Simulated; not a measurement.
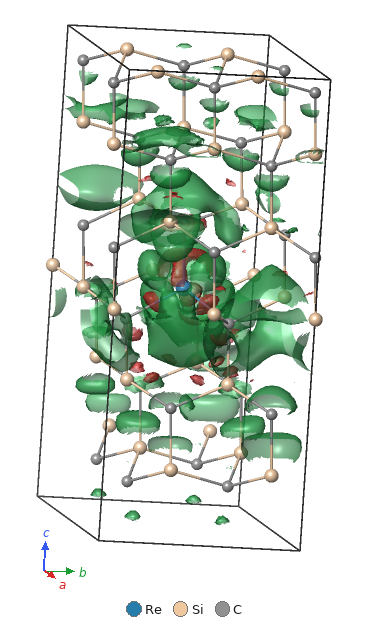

Figure 1: Re on a silicon site in SiC (48-site supercell, charge +1 at the neutral defect's positions). Change of density from the neutral defect, for each electron removed, positive where density is lost: green surfaces at +0.005 and red ones at −0.005 1/Å³, in the supercell (defect at the centre) seen slightly off an axis (the regions close to the nuclei are left out). Cores are masked to 0.9 Å (Re), 0.8 Å (Si) and 0.6 Å (C).

Host space group Cmc2_1; k mesh 2×2×2, Gaussian smearing of 0.05 eV; spin-polarised; the charge is compensated by a uniform background, with no correction for the cell's size. Periodic copies of the defect are only 6.2 Å apart, so its states may overlap. The defect started at one place with small seeded moments; other sites and spin states weren't tried.

Level of theory: DFT PBE, scalar-relativistic, plane waves, PAW.

In a PAW calculation such maps are meaningful between the atoms, not at the nuclei.

> Where does the charge come from or go?

The map is the change of the whole density, so it holds the host's screening as well as the carrier: about 20 % of it stands above the even share that like atoms far from the site hold, and about 30 % lies on the five atoms within 2.0 Å of the site, out of 48. The largest shares are on the Re atom at the site (10 %) and four C atoms 2.0 Å from the site (20 % together). Shares are sums over atomic cells sized by the Bader volumes. The moment goes from 0.0 to 0.5 μB; a value that isn't whole means levels partly filled under the smearing. The charged cell has no gap at its Fermi level and the moment changes by less than the charge: the charge is exchanged largely with partly filled bands or levels, so in this small cell it isn't a clean charge state of the defect, whatever the isolated defect does. The neutral cell has no gap at its Fermi level: its highest electrons sit in a partly filled band, so moments needn't be whole; PBE's narrow gaps, its spreading of carriers and the small cell can add to this.

Run times: 3.3 min (charged defect), 2.5 s (perfect supercell) and 2.7 min (neutral defect), on 4 threads of Intel(R) Xeon(R) 6975P-C (Granite Rapids), with other jobs on the host.
